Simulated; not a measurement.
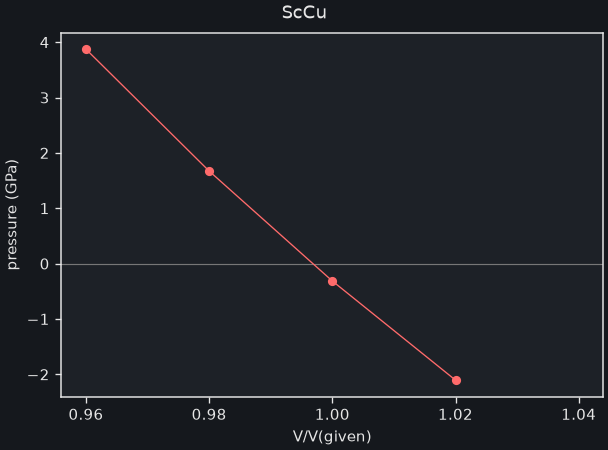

Plotted: pressure against V/V(given) for ScCu, space group Pm-3m (No. 221).

Cell as given: a = 3.241 Å, b = 3.241 Å, c = 3.241 Å, α = 90.00°, β = 90.00°, γ = 90.00°; 2 atoms.

How it was computed, with an electronic-structure code: periodic Kohn-Sham DFT of a crystal at fixed atoms, scaled to the stated factor times the given cell; pressure positive in compression. Level: r2SCAN.

```json
{"setting": "method", "value": "frozen-core PAW"}
{"setting": "relativity", "value": "scalar"}
{"setting": "k mesh", "value": "13×13×13"}
{"setting": "occupations", "value": "Fermi–Dirac"}
{"setting": "smearing width", "value": "0.05 eV"}
{"setting": "wave cutoff", "value": "500 eV"}
{"setting": "PAW set", "value": "soft_2"}
```

V(given) is 17.02 Å³/atom.

The point at V/V(given) 1.04 is left out of the plot. What does the calculation give there?

```
V/V(given)  pressure (GPa)
      1.04          -3.720
```

Limits of the calculation: PAW files made with PBE.

Cost: 5 timed runs behind this (inputs of 2 atoms) needed 9.9 to 21 s of wall time each (median 10 s), on one thread (processor not recorded). The program was a development build.
